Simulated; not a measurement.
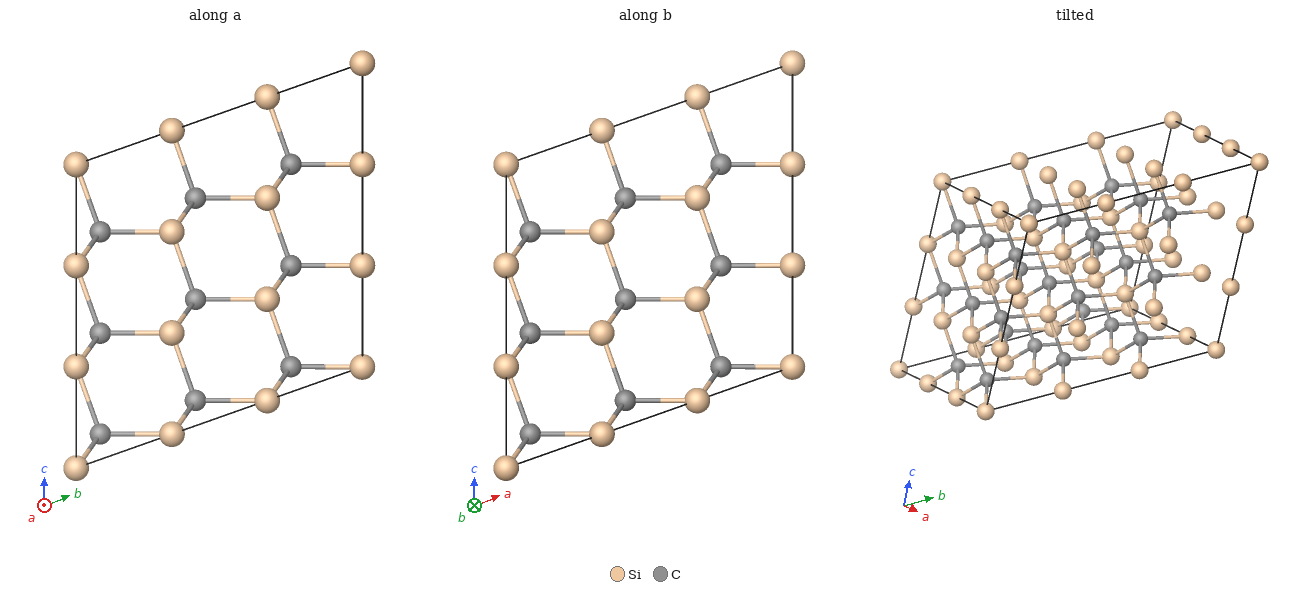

The figure gives a ball-and-stick picture of the atoms, viewed along the a axis, along the b axis and slightly off an axis. Atoms at the boundary of the simulation cell (the box) are drawn once for each face, edge or corner they touch.

The composition is Si₂₇C₂₆.

**What does the coordination shell of C look like?**

Four Si in a tetrahedral arrangement.

**In how many dimensions do the bonds extend?**

The bonds build a three-dimensional framework.

The structure comes from a structure as deposited in the Crystallography Open Database, repeated into a supercell with a point defect put in. The atoms were relaxed in a fixed cell with DFT, PBE, plane-wave PAW, scalar-relativistic, frozen cores.

Time and hardware: the run behind this (53 atoms in its input) took 32 s (wall time) on 4 threads of Intel Xeon Platinum 8488C (Sapphire Rapids), with a peak memory of 2.1 GiB. The host was shared, so the time is rough. The program was a development build.
